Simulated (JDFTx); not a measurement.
## Run report: AlNi, single-point calculation at one volume of an equation of state

AlNi (2 atoms in the cell), computed with Kohn-Sham DFT of a periodic cell, RPBE, PseudoDojo-SR-PBE-0.5-standard, spin-polarised (JDFTx 1.7.0 (patched build)).

The structure derives from an entry of the Crystallography Open Database. It belongs to a series of runs on one base structure; here: volume scaled by 1.02.

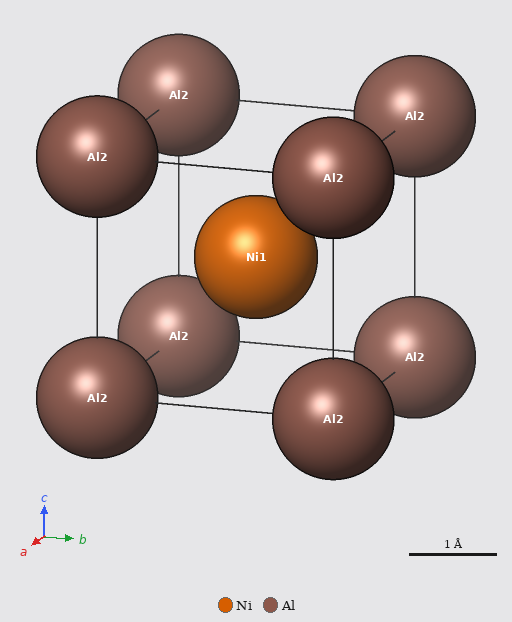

Figure 1. The structure as given in the input (spheres-only view of the cell of the calculation, seen slightly off an axis; atoms are numbered from 1 in the order of the input). An atom can appear more than once, as a periodic image.

Input:
```
lattice \
    5.4803569890     0.0000000000     0.0000000000 \
    0.0000000000     5.4803569890     0.0000000000 \
    0.0000000000     0.0000000000     5.4803569890
coords-type Lattice
ion Ni     0.5000000000     0.5000000000     0.5000000000 1
ion Al     0.0000000000     0.0000000000     0.0000000000 1

ion-species pseudo/Ni.upf
ion-species pseudo/Al.upf
elec-cutoff 49 392
elec-ex-corr gga-x-rpbe gga-c-pbe
kpoint-folding 9 9 9
elec-smearing Fermi 0.0018374661
elec-n-bands 17
spintype z-spin
initial-magnetic-moments Ni 1
elec-initial-magnetization 1 no
electronic-SCF nIterations 100 energyDiffThreshold 1e-09
electronic-minimize nIterations 30 energyDiffThreshold 1e-7
forces-output-coords Cartesian

dump-name run.$VAR
dump End Ecomponents EigStats BandEigs Kpoints Forces Stress ElecDensity Dtot
```

Command:
```bash
jdftx -c 1 -i AlNi.in -o AlNi.out
```

Output:
```
*************** JDFTx 1.7.0 (patched build) ***************

Input parsed successfully to the following command list (including defaults):
[... the input with its defaults ...]

---------- Setting up symmetries ----------

Found 48 point-group symmetries of the bravais lattice
Found 48 space-group symmetries with basis
Applied RMS atom displacement 0 bohrs to make symmetries exact.

---------- Initializing the Grid ----------
R =
[      5.48036            0            0  ]
[            0      5.48036            0  ]
[            0            0      5.48036  ]
unit cell volume = 164.599
G =
[    1.14649          0          0  ]
[          0    1.14649          0  ]
[          0          0    1.14649  ]
Minimum fftbox size, Smin = [  52  52  52  ]
Chosen fftbox size, S = [  54  54  54  ]

---------- Initializing tighter grid for wavefunction operations ----------
R =
[      5.48036            0            0  ]
[            0      5.48036            0  ]
[            0            0      5.48036  ]
unit cell volume = 164.599
G =
[    1.14649          0          0  ]
[          0    1.14649          0  ]
[          0          0    1.14649  ]
Minimum fftbox size, Smin = [  36  36  36  ]
Chosen fftbox size, S = [  36  36  36  ]

---------- Exchange Correlation functional ----------
Initialized LibXC exchange functional 'Hammer, Hansen, and Norskov'
Initialized LibXC correlation functional 'Perdew, Burke & Ernzerhof'

---------- Setting up pseudopotentials ----------
Width of ionic core gaussian charges (only for fluid interactions / plotting) set to 0

Reading pseudopotential file 'pseudo/Ni.upf':
  'Ni' pseudopotential, 'PBE' functional
  Generated using ONCVPSP code by D. R. Hamann
  18 valence electrons, 4 orbitals, 6 projectors, 1001 radial grid points, with lMax = 2
    3S    l: 0   occupation:  2.0   eigenvalue: -4.081355
    3P    l: 1   occupation:  6.0   eigenvalue: -2.623460
    3D    l: 2   occupation:  8.0   eigenvalue: -0.326118
    4S    l: 0   occupation:  2.0   eigenvalue: -0.207378
  Core radius for overlap checks: 1.60 bohrs.

Reading pseudopotential file 'pseudo/Al.upf':
  'Al' pseudopotential, 'PBE' functional
  Generated using ONCVPSP code by D. R. Hamann
  3 valence electrons, 2 orbitals, 6 projectors, 1001 radial grid points, with lMax = 2
    3S    l: 0   occupation:  2.0   eigenvalue: -0.284914
    3P    l: 1   occupation:  1.0   eigenvalue: -0.099668
  Core radius for overlap checks: 1.74 bohrs.

Initialized 2 species with 2 total atoms.

Folded 1 k-points by 9x9x9 to 729 k-points.

---------- Setting up k-points, bands, fillings ----------
Reduced to 35 k-points under symmetry.
Computing the number of bands and number of electrons
Calculating initial fillings.
nElectrons:  21.000000   nBands: 17   nStates: 70

----- Setting up reduced wavefunction bases (one per k-point) -----
average nbasis = 2696.789 , ideal nbasis = 2696.588

---------- Setting up ewald sum ----------
Optimum gaussian width for ewald sums = 1.947813 bohr.
Real space sum over 1331 unit cells with max indices [  5  5  5  ]
Reciprocal space sum over 2197 terms with max indices [  6  6  6  ]

---------- Allocating electronic variables ----------
Initializing wave functions:  linear combination of atomic orbitals
Note: number of bands (17) exceeds available atomic orbitals (14)
Ni (M=1) pseudo-atom majority spin occupations:   s ( 1 0.5 )  p ( 3 )  d ( 5 )
Ni (M=1) pseudo-atom minority spin occupations:   s ( 1 0 )  p ( 3 )  d ( 4.5 )
Al pseudo-atom occupations:   s ( 2 )  p ( 1 )
	FillingsUpdate:  mu: +1.256246268  nElectrons: 21.000000  magneticMoment: [ Abs: 0.05387  Tot: +0.05111 ]
LCAOMinimize: Iter:   0  F: -163.8249634725611088  |grad|_K:  9.886e-03  alpha:  1.000e+00
	FillingsUpdate:  mu: +1.249406162  nElectrons: 21.000000  magneticMoment: [ Abs: 0.06637  Tot: -0.06590 ]
LCAOMinimize: Iter:   1  F: -163.9410336469035485  |grad|_K:  9.212e-03  alpha:  6.253e-02  linmin: -3.029e-02  cgtest:  1.009e+00
LCAOMinimize: Encountered beta<0, resetting CG.
[... 55 lines of inner loops ...]
LCAOMinimize: Iter:  22  F: -166.1985736094826223  |grad|_K:  3.372e-07  alpha:  1.081e+00  linmin: -9.553e-05  cgtest:  1.597e-03
	FillingsUpdate:  mu: +0.547569338  nElectrons: 21.000000  magneticMoment: [ Abs: 0.02838  Tot: -0.00139 ]
LCAOMinimize: Iter:  23  F: -166.1985736099910866  |grad|_K:  3.027e-07  alpha:  4.399e-01  linmin:  8.974e-05  cgtest: -9.068e-04
LCAOMinimize: Converged (|Delta F|<1.000000e-06 for 2 iters).

-------- Electronic minimization -----------
Will mix electronic density at each iteration.
	FillingsUpdate:  mu: +0.547569338  nElectrons: 21.000000  magneticMoment: [ Abs: 0.02838  Tot: -0.00139 ]
	FillingsUpdate:  mu: +0.539615066  nElectrons: 21.000000  magneticMoment: [ Abs: 0.02838  Tot: -0.00139 ]
SCF: Cycle:  0   F: -166.207855554605345   dF: -9.282e-03   |Residual|: 2.508e-01   |deigs|: 3.464e-01
	FillingsUpdate:  mu: +0.479772220  nElectrons: 21.000000  magneticMoment: [ Abs: 0.01594  Tot: -0.01003 ]
SCF: Cycle:  1   F: -166.165480287247590   dF: +4.238e-02   |Residual|: 2.677e-01   |deigs|: 7.777e-02
	FillingsUpdate:  mu: +0.511185236  nElectrons: 21.000000  magneticMoment: [ Abs: 0.01034  Tot: -0.00638 ]
SCF: Cycle:  2   F: -166.277143676387084   dF: -1.117e-01   |Residual|: 2.317e-02   |deigs|: 4.586e-02
	FillingsUpdate:  mu: +0.512405526  nElectrons: 21.000000  magneticMoment: [ Abs: 0.00349  Tot: +0.00070 ]
SCF: Cycle:  3   F: -166.276937645613799   dF: +2.060e-04   |Residual|: 1.725e-02   |deigs|: 1.365e-03
	FillingsUpdate:  mu: +0.509510182  nElectrons: 21.000000  magneticMoment: [ Abs: 0.00125  Tot: +0.00046 ]
SCF: Cycle:  4   F: -166.277295447710912   dF: -3.578e-04   |Residual|: 4.580e-03   |deigs|: 3.324e-03
	FillingsUpdate:  mu: +0.510092554  nElectrons: 21.000000  magneticMoment: [ Abs: 0.00046  Tot: +0.00023 ]
SCF: Cycle:  5   F: -166.277329135739137   dF: -3.369e-05   |Residual|: 8.284e-04   |deigs|: 7.327e-04
	FillingsUpdate:  mu: +0.510121094  nElectrons: 21.000000  magneticMoment: [ Abs: 0.00034  Tot: -0.00011 ]
SCF: Cycle:  6   F: -166.277329742515349   dF: -6.068e-07   |Residual|: 1.785e-04   |deigs|: 1.550e-04
	FillingsUpdate:  mu: +0.510117251  nElectrons: 21.000000  magneticMoment: [ Abs: 0.00020  Tot: -0.00010 ]
SCF: Cycle:  7   F: -166.277329886967408   dF: -1.445e-07   |Residual|: 7.447e-05   |deigs|: 1.205e-04
	FillingsUpdate:  mu: +0.510126450  nElectrons: 21.000000  magneticMoment: [ Abs: 0.00009  Tot: -0.00004 ]
SCF: Cycle:  8   F: -166.277329937625041   dF: -5.066e-08   |Residual|: 3.308e-05   |deigs|: 1.075e-04
	FillingsUpdate:  mu: +0.510122339  nElectrons: 21.000000  magneticMoment: [ Abs: 0.00003  Tot: -0.00001 ]
SCF: Cycle:  9   F: -166.277329952822782   dF: -1.520e-08   |Residual|: 1.722e-05   |deigs|: 9.941e-05
	FillingsUpdate:  mu: +0.510118014  nElectrons: 21.000000  magneticMoment: [ Abs: 0.00002  Tot: -0.00000 ]
SCF: Cycle: 10   F: -166.277329957796212   dF: -4.973e-09   |Residual|: 5.521e-06   |deigs|: 1.685e-04
	FillingsUpdate:  mu: +0.510118084  nElectrons: 21.000000  magneticMoment: [ Abs: 0.00001  Tot: -0.00000 ]
SCF: Cycle: 11   F: -166.277329959163438   dF: -1.367e-09   |Residual|: 2.409e-06   |deigs|: 8.163e-05
	FillingsUpdate:  mu: +0.510118026  nElectrons: 21.000000  magneticMoment: [ Abs: 0.00000  Tot: -0.00000 ]
SCF: Cycle: 12   F: -166.277329959642628   dF: -4.792e-10   |Residual|: 1.267e-06   |deigs|: 1.420e-04
	FillingsUpdate:  mu: +0.510117775  nElectrons: 21.000000  magneticMoment: [ Abs: 0.00000  Tot: -0.00000 ]
SCF: Cycle: 13   F: -166.277329959772004   dF: -1.294e-10   |Residual|: 4.949e-07   |deigs|: 5.787e-05
SCF: Converged (|Delta E|<1.000000e-09 for 2 iters).

Setting wave functions to eigenvectors of Hamiltonian

# Stress tensor in Cartesian coordinates [Eh/a0^3]:
[ -4.24924e-05            0            0  ]
[            0 -4.24924e-05            0  ]
[            0            0 -4.24924e-05  ]

# Ionic positions in lattice coordinates:
ion Ni   0.500000000000000   0.500000000000000   0.500000000000000 1
ion Al   0.000000000000000   0.000000000000000   0.000000000000000 1

# Forces in Cartesian coordinates:
force Ni   0.000000000000000   0.000000000000000   0.000000000000000 1
force Al  -0.000000000000000   0.000000000000000  -0.000000000000000 1

# Energy components:
   Eewald =      -94.1023684679957313
       EH =       64.4572617412278390
     Eloc =     -171.8321581834729272
      Enl =      -26.1873675320077517
      Exc =      -22.6390101268511721
 Exc_core =        3.9235412264025049
       KE =       80.1030276246432038
-------------------------------------
     Etot =     -166.2770737180540266
       TS =        0.0002562417179643
-------------------------------------
        F =     -166.2773299597720040

IonicMinimize: Iter:   0  F: -166.277329959772004  |grad|_K:        nan
IonicMinimize: None of the convergence criteria satisfied after 0 iterations.

#--- Lowdin population analysis ---
# oxidation-state Ni +0.559
# magnetic-moments Ni -0.000
# oxidation-state Al -0.381
# magnetic-moments Al -0.000

Dumping 'run.eigStats' ...
	eMin: -3.286609 at state 35 ( [ +0.000000 +0.000000 +0.000000 ] spin -1 )
	HOMO: +0.507839 at state 12 ( [ +0.000000 +0.333333 +0.333333 ] spin 1 )
	mu  : +0.510118
	LUMO: +0.511794 at state 52 ( [ +0.111111 +0.111111 +0.333333 ] spin -1 )
	eMax: +1.266800 at state 0 ( [ +0.000000 +0.000000 +0.000000 ] spin 1 )
	HOMO-LUMO gap: +0.003955
	Optical gap  : +0.037645 at state 33 ( [ +0.333333 +0.444444 +0.444444 ] spin 1 )
Done!
```

Results in brief:

```json
{"quantity": "outcome", "value": "converged"}
{"quantity": "space group (tolerance 0.01 Å)", "value": "Pm-3m (221)"}
{"quantity": "electrons treated", "value": "21"}
{"quantity": "free energy", "value": "−4524.6366 eV"}
{"quantity": "Fermi energy", "value": "13.881 eV"}
{"quantity": "gap on the k-point mesh", "value": "none (metallic)"}
{"quantity": "net moment of the cell", "value": "0.00 μB"}
{"quantity": "integrated absolute moment", "value": "0.00 μB"}
{"quantity": "pressure", "value": "1.25 GPa"}
{"quantity": "largest force (length of the vector)", "value": "under 0.001 eV/Å"}
{"quantity": "hardware", "value": "1 thread of Arm Neoverse V2, 24 GiB of memory available, shared host"}
{"quantity": "wall time", "value": "2.8 min"}
{"quantity": "peak memory", "value": "0.21 GiB"}
```
